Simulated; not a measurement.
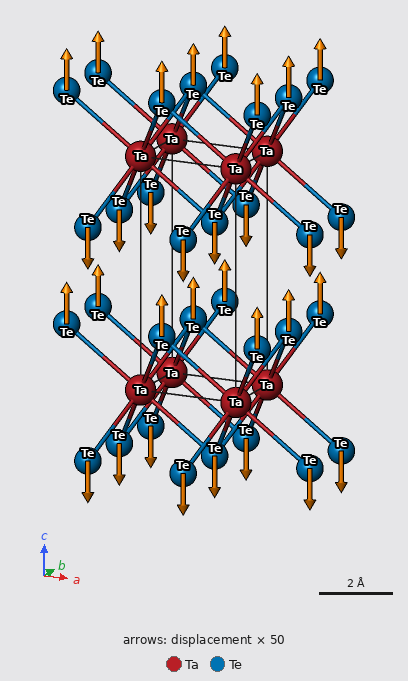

This is a relaxation of a crystal of TaTe$_{2}$ (a generated structure, set up in P-3m1) (coarse preliminary run). The starting structure is drawn; orange arrows show the displacements (the part carried along by the change of the cell is left out), 50 times their true length.

A ball-and-stick model of the cell of the calculation, seen slightly off an axis.

Case: Se → Te on all its sites, cell and atoms relaxed.

The calculation used DFT PBE+D3(BJ), scalar-relativistic, plane waves, PAW. Set-up: plane-wave cutoff 420 eV; k-point mesh 6 × 6 × 4; occupations gaussian; smearing width 0.1 eV; no spin polarisation; cell and atoms relaxed; force threshold 0.05 eV/Å; at most 60 steps.

### Atoms of which element are displaced furthest, and by how much?

Tellurium: up to 0.024 Å, against 0.000 Å for tantalum.

### What happened in the run?

The largest moves relative to the cell, 0.024 Å, are those of Te atoms. Ta stays in place. Cell: a = b 3.643 → 3.629 Å (−0.4 %), c 6.510 → 6.694 Å (+2.8 %). Volume +2.1 %. Among the contacts that change: Ta–Te 2.747 → 2.789 Å. The space group stays P-3m1 (No. 164). After 2 accepted moves (4 points after the start) the energy has fallen by 55.9 meV per cell of the calculation. The largest force component goes from 0.79 to 0.019 eV/Å. Pressure: 3.80 GPa at the start and −0.05 GPa at the end. The line search rejected the trial step at point 1 of the run. At 1 point the geometry stayed and the basis and grid were re-selected for the new cell (energy shift of 0.4 meV per cell of the calculation at most each time).

Time and hardware: the PBE+D3(BJ) cell relaxation behind this (3 atoms in its input) took 8.3 s of wall time on 2 threads of Arm Neoverse V1, with a peak memory of 0.38 GiB. The command was `dft run input.yaml --threads 2 --pin off --max-ram 5120MiB --backend cpu --events-out ev --progress --plain --runs-dir out`. The host was shared, so the time is rough. The program was a development build.
